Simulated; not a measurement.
CdSnO3, space group R-3:H (No. 148), a = 5.546 Å, b = 5.546 Å, c = 15.242 Å, α = 90.00°, β = 90.00°, γ = 120.00°

```csv
site,Wyckoff,x,y,z
Cd,6c,0.3333,0.6667,0.3000
Sn,6c,0.6667,0.3333,0.1789
O,18f,0.3131,0.2824,0.2432
```

Source: the geometry relaxed with the program, DFT PBE, scalar-relativistic, plane waves, PAW.

**Describe the coordination of Cd.**

CdO6: a clearly distorted octahedron (coordination number 6, S = 1.55; next best trigonal prism, S = 16.1). Bonds: 3 × Cd–O 2.25 Å and 3 × Cd–O 2.51 Å. The next neighbour, not counted, lies at 3.24 Å.

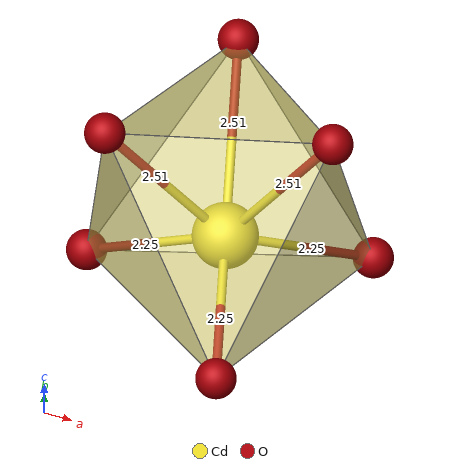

The polyhedron about Cd. Continuous shape measures are computed against ideal polyhedra (0 is ideal; above about 3 the distortion is strong).

The PBE cell relaxation behind this (10 atoms in its input) needed 50 s on 4 threads of Intel Xeon Platinum 8375C (Ice Lake), with a peak memory of 0.76 GiB. The host was shared with other jobs. The program was a development build.
